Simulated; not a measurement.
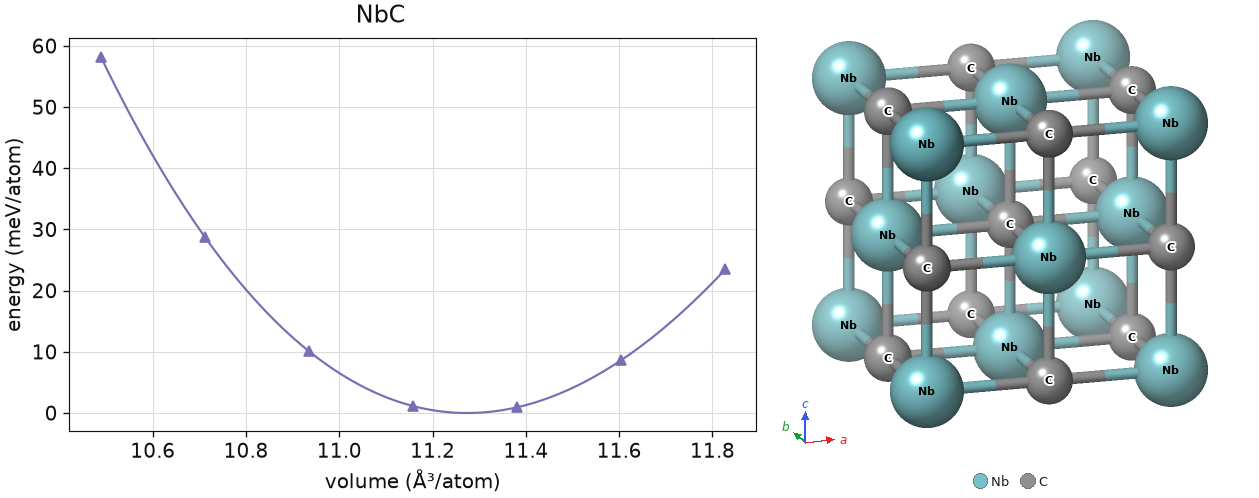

Plotted: energy against volume for NbC, space group Fm-3m (No. 225). The conventional cell is drawn beside the plot.

Structure:
```cif
data_structure
_symmetry_space_group_name_H-M 'P 1'
_symmetry_Int_Tables_number 1
_cell_length_a 3.1601
_cell_length_b 3.1601
_cell_length_c 3.1601
_cell_angle_alpha 60.000
_cell_angle_beta 60.000
_cell_angle_gamma 60.000
_cell_volume 22.32
loop_
_atom_site_label
_atom_site_type_symbol
_atom_site_fract_x
_atom_site_fract_y
_atom_site_fract_z
_atom_site_occupancy
Nb1 Nb 0.00000 0.00000 0.00000 1
C1 C 0.50000 0.50000 0.50000 1
```

Method: plane-wave DFT, no spin polarisation; energies at scaled volumes of the given cell, shape and fractions fixed, counted from the fit's minimum, third-order Birch-Murnaghan fit. Level: PBE.

k mesh 10×10×10; occupations Fermi–Dirac; smearing width 0.05 eV; potentials built-in PAW; wave cutoff 420 eV; density cutoff 1680 eV.

This calculation gives: equilibrium volume 11.27 Å³/atom and bulk modulus 301 GPa.

Now Nb is replaced by Ta on all its sites, which gives TaC in the same structure. Predict the effect.

The equilibrium volume falls from 11.27 to 11.20 Å³/atom (−0.6 %) and the bulk modulus rises from 301 to 324 GPa (+7.6 %).

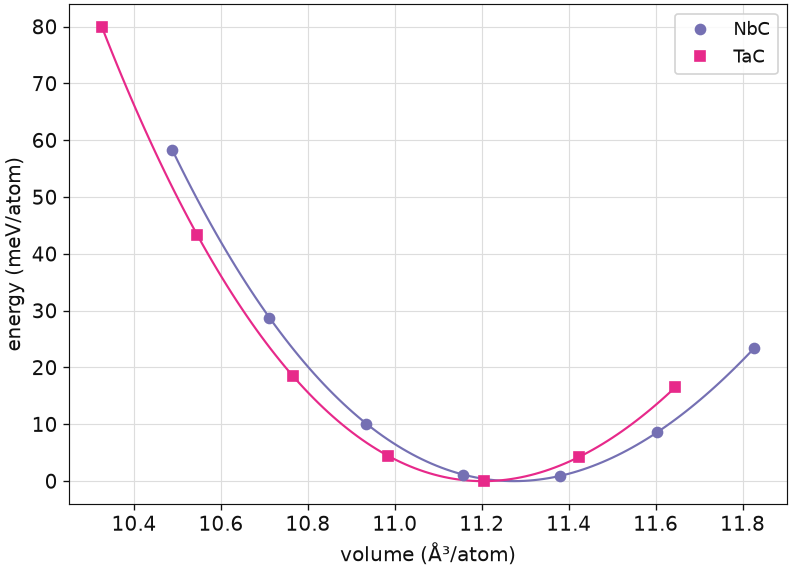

The two results together.

V0 and the bulk modulus come from third-order Birch–Murnaghan fits.

Of two timed runs behind this (PBE equation of state; inputs of 2 atoms), the shorter needed 5.9 s of wall time and the longer 6 s, on one thread of Intel Xeon at 2.3 GHz. The hosts were shared, so the times are rough. The program was a development build.
